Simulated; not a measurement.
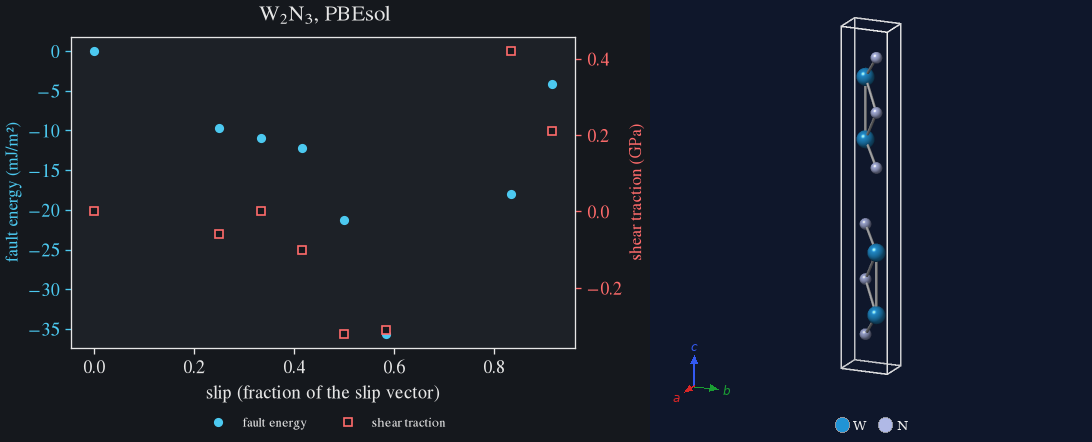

The picture above shows the fault energy and shear traction against slip for W₂N₃, space group P6_3/mmc (No. 194). The cell is drawn beside the plot.

Structure:
```
CELL_PARAMETERS angstrom
-1.44233 -2.49819 0.00000
1.44233 -2.49819 0.00000
0.00000 0.00000 15.89440
ATOMIC_POSITIONS crystal
W 0.33333 0.33333 0.65871
W 0.66667 0.66667 0.34129
W 0.66667 0.66667 0.15871
W 0.33333 0.33333 0.84129
N 0.33333 0.33333 0.41118
N 0.66667 0.66667 0.58882
N 0.66667 0.66667 0.91118
N 0.33333 0.33333 0.08882
N 0.33333 0.33333 0.25000
N 0.66667 0.66667 0.75000
```

Method: rigid slide of a crystal across a plane by tilting cell vector c, one fault a cell, unrelaxed, by plane-wave density functional theory with PAW datasets, free energies less that of the undisturbed cell; scalar-relativistic. Level: PBEsol, no spin polarisation.

wave cutoff 420 eV; k mesh 15×15×3; occupations Gaussian; smearing width 0.15 eV; k shift (0, 0, 0) (mesh steps); start relaxed; height of the cut 0 (fraction of cell vector c); slip vector (1, 1) (multiples of cell vectors a and b).

The points at slip 0.0833, 0.1667, 0.6667 and 0.7500 are left out of the plot. What values does the calculation give there?

```csv
slip (fraction of the slip vector),fault energy (mJ/m²),shear traction (GPa)
0.0833,-2.1,-0.08
0.1667,-6.1,-0.10
0.6667,-42.7,0.00
0.7500,-35.2,0.34
```

Time and hardware: 12 of the runs behind this (PBEsol single point; inputs of 10 atoms) needed 9.6 to 31 s of wall time each (median 23 s), on 2 threads of Intel Xeon at 2.8 GHz (Skylake/Cascade Lake). Launch command: `dft run input.yaml --threads 2 --pin off --max-ram 5120MiB --backend cpu --events-out ev --progress --plain --runs-dir out`. The hosts were shared, and the program was a development build.
